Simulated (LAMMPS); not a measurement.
## Run report: CdTe, single-point calculation

The run: single-point calculation of CdTe (P6₃mc, 4 atoms in the cell). Method and program: classical potential CdTeZnSeHgS0.sw (style sw) (LAMMPS 22 Jul 2025 update 4).

The structure derives from a Materials Project entry. It belongs to a series of runs on one base structure; here: volume +6%.

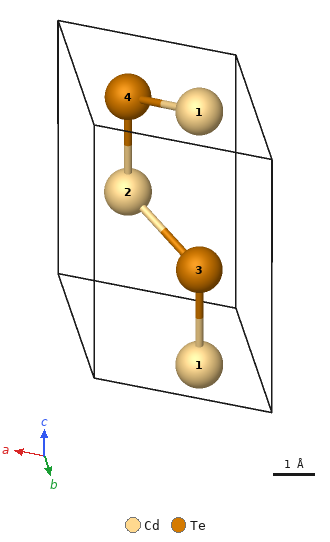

The input geometry (ball-and-stick view of the cell of the calculation, seen at an oblique angle; atoms are numbered from 1 in the order of the input). Near neighbours in the crystal (not all of them lie inside the picture): Cd has 4 Te at 2.86 Å; Te has 4 Cd at 2.86 Å.

## Summary

```csv
quantity,value
outcome,converged
space group (tolerance 0.01 Å),P6₃mc (186)
potential energy,−8.6519 eV
pressure,−2.27 GPa
largest force (length of the vector),under 0.001 eV/Å
hardware,"1 thread of Arm Neoverse V2, 112 GiB of memory available, shared host"
peak memory,0.029 GiB
```

## Input
```
units metal
boundary p p p
atom_style atomic
read_data data.lmp
pair_style sw
pair_coeff * * CdTeZnSeHgS0.sw Cd Te
thermo_style custom step pe press pxx pyy pzz pyz pxz pxy vol fmax
thermo_modify format float %.8f
dump 1 all custom 1 dump.lmp id type x y z fx fy fz
dump_modify 1 sort id format float %.8f
run 0
```

## File data.lmp
```
crystal

4 atoms
2 atom types

0.0 4.67047785 xlo xhi
0.0 4.04475246 ylo yhi
0.0 7.62685837 zlo zhi
-2.33523905 0.00000000 0.00000000 xy xz yz

Masses

1 112.4140
2 127.6000

Atoms

1 1 0.02724800 2.72009919 0.05921165
2 1 2.36248697 1.37184834 3.87264084
3 2 0.02724800 2.72009919 2.91928354
4 2 2.36248697 1.37184834 6.73271273
```

Run as:
```bash
lmp -in in.lmp -log none -nocite
```

## What the program printed
```
using 1 OpenMP thread(s) per MPI task
Reading data file ...
  triclinic box = (0 0 0) to (4.6704779 4.0447525 7.6268584) with tilt (-2.3352391 0 0)
WARNING: Triclinic box skew is large. LAMMPS will run inefficiently. (src/src/domain.cpp:221)
  1 by 1 by 1 MPI processor grid
  reading atoms ...
  4 atoms
  read_data CPU = 0.000 seconds
WARNING: No fixes with time integration, atoms won't move
Neighbor list info ...
  max neighbors/atom: 2000, page size: 100000
  master list distance cutoff = 6.6320004
  ghost atom cutoff = 6.6320004
  binsize = 3.3160002, bins = 3 2 3
  1 neighbor lists, perpetual/occasional/extra = 1 0 0
  (1) pair sw, perpetual
      attributes: full, newton on
      pair build: full/bin/atomonly
      stencil: full/bin/3d
      bin: standard
Setting up Verlet run ...
  Unit style    : metal
  Current step  : 0
  Time step     : 0.001
Per MPI rank memory allocation (min/avg/max) = 3.076 | 3.076 | 3.076 Mbytes
   Step         PotEng         Press           Pxx            Pyy            Pzz            Pyz            Pxz            Pxy           Volume          Fmax
         0  -8.65187209 -22710.76209000 -22710.76740009 -22710.75767292 -22710.76119698 0.00000000 0.00000000 0.01053165 144.07842298 0.00000023
Loop time of 1.678e-06 on 1 procs for 0 steps with 4 atoms

119.2% CPU use with 1 MPI tasks x 1 OpenMP threads

MPI task timing breakdown:
Section |  min time  |  avg time  |  max time  |%varavg| %total
---------------------------------------------------------------
Pair    | 0          | 0          | 0          |   0.0 |  0.00
Neigh   | 0          | 0          | 0          |   0.0 |  0.00
Comm    | 0          | 0          | 0          |   0.0 |  0.00
Output  | 0          | 0          | 0          |   0.0 |  0.00
Modify  | 0          | 0          | 0          |   0.0 |  0.00
Other   |            | 1.678e-06  |            |       |100.00

Nlocal:              4 ave           4 max           4 min
Histogram: 1 0 0 0 0 0 0 0 0 0
Nghost:            156 ave         156 max         156 min
Histogram: 1 0 0 0 0 0 0 0 0 0
Neighs:              0 ave           0 max           0 min
Histogram: 1 0 0 0 0 0 0 0 0 0
FullNghs:          128 ave         128 max         128 min
Histogram: 1 0 0 0 0 0 0 0 0 0

Total # of neighbors = 128
Ave neighs/atom = 32
Neighbor list builds = 0
Dangerous builds = 0
```

The LAMMPS run behind this (4 atoms in its input) needed 0.11 s of wall time on one thread of Arm Neoverse V2. The machine was shared, so the time is rough.
